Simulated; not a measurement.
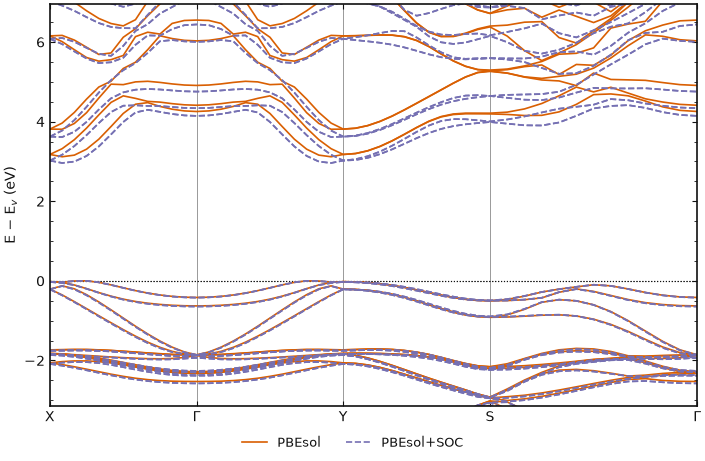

Band structures of a (110) slab cut from TlF (I4/mmm), ended by TlF planes, 8 atoms in the cell, by two methods on the same cell. Each is counted from its own valence-band top.

What changes from one method to the other?

PBEsol gives a gap of 3.12 eV along the path and PBEsol+SOC gives a gap of 2.96 eV along the path.

Settings. PBEsol: DFT PBEsol, scalar-relativistic, plane waves, PAW, no spin polarisation, 7×7×1 k mesh, 420 eV cutoff. PBEsol+SOC: DFT PBEsol, spin-orbit coupling, plane waves, PAW, 7×7×1 k mesh, 420 eV cutoff.

Of two timed runs behind this (inputs of 8 atoms), the shorter took 93 s of wall time and the longer 11 min, on 2 threads of Arm Neoverse V1. The hosts were shared with other jobs. The program was a development build.
